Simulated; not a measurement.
SiO2

The calculation's input:

```
crystal:
  lattice:
    - [5.0470034354, 0.0, -0.0235412522]
    - [0.0, 8.4041306492, 0.0]
    - [-2.5030042754, 0.0, 4.4607187296]
  atoms:
    - { symbol: Si, position: [0.593697601, 0.9385540508, 0.3289207584] }
    - { symbol: Si, position: [0.406302399, 0.4385540508, 0.6710792416] }
    - { symbol: Si, position: [0.2645806576, 0.0639486973, 0.6707369326] }
    - { symbol: Si, position: [0.7354193424, 0.5639486973, 0.3292630674] }
    - { symbol: O, position: [0.9038879489, 0.0406412265, 0.4347997895] }
    - { symbol: O, position: [0.0961120511, 0.5406412265, 0.5652002105] }
    - { symbol: O, position: [0.3356297681, 0.0011657623, -0.0002302628] }
    - { symbol: O, position: [0.5311258456, 0.4619388589, 0.4352411189] }
    - { symbol: O, position: [0.3431447207, 0.2512524042, 0.686392002] }
    - { symbol: O, position: [0.6643702319, 0.5011657623, 1.0002302628] }
    - { symbol: O, position: [0.4688741544, 0.9619388589, 0.5647588811] }
    - { symbol: O, position: [0.6568552793, 0.7512524042, 0.313607998] }
basis:
  ecutwfc: 420
kpoints:
  mp_grid: { grid: [6, 4, 6] }
  band_path:
    path:
      - [0.0, 0.0, 0.0]
      - [0.0, 0.5, 0.0]
      - [0.0, 0.5, 0.5]
      - [0.0, 0.0, 0.5]
      - [0.0, 0.0, 0.0]
      - [-0.5, 0.0, 0.5]
      - [-0.5, 0.5, 0.5]
      - [0.0, 0.5, 0.0]
      - [-0.5, 0.5, 0.0]
      - [-0.5, 0.0, 0.0]
      - [0.0, 0.0, 0.0]
    npoints: 10
hamiltonian:
  xc: pbe
scf:
  occupations: { method: gaussian, width: 0.02 }
  n_extra_bands: 30
output:
  forces: true
  stress: true
  eigenvalues: true
  populations: true
  dos: { projected: true, de: 0.02, nscf_kmesh: { grid: [9, 6, 9] } }
  bader: false
  write_density: true
  write_potential: true
  elf: true
  volumetric_format: npy
```

Run with:

```sh
dft run input.yaml --threads 8 --pin off --max-ram 22528MiB --backend cpu --events-out ev --progress --plain --runs-dir out
```

Below, planes, directions and counts refer to the conventional cell (a = 5.05 Å, b = 8.90 Å, c = 8.40 Å, α = 90.00°, β = 90.00°, γ = 90.00°).

Space group C222₁ (the run itself found P21); a cell that goes back to a database of computed crystals (as listed there, or changed since), not necessarily the ambient phase.

The calculation used an electronic-structure code, DFT PBE, scalar-relativistic, plane waves, PAW.

Q: What can the converged valence pseudo-density and electron localisation function tell about the bonding?

A: Si–O (1.63 Å): ρ is about 1.2 e/Å³ halfway; the ELF peaks at about 0.85 between the atoms (a polar covalent bond).

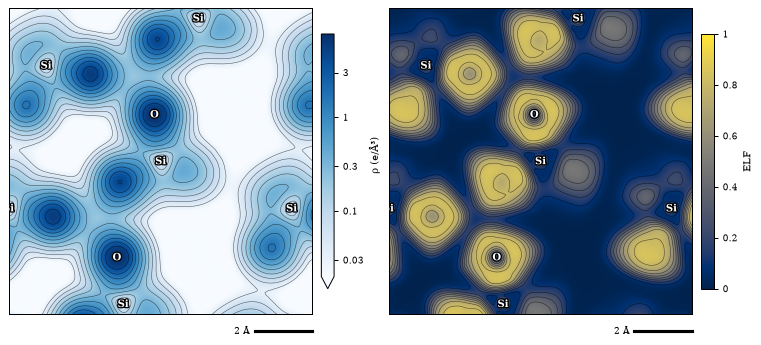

Computed valence pseudo-density and electron localisation function on the (111) plane of the conventional cell, in this order. Atoms just off the plane (Si, 0.8 Å away and O, 0.3 Å away) can leave unmarked features too.

In a PAW calculation such maps are meaningful between the atoms, not at the nuclei.

Cost: the PBE single point behind this (12 atoms in its input) took 36 s (wall time) on 8 threads (processor not recorded). The program was a development build.
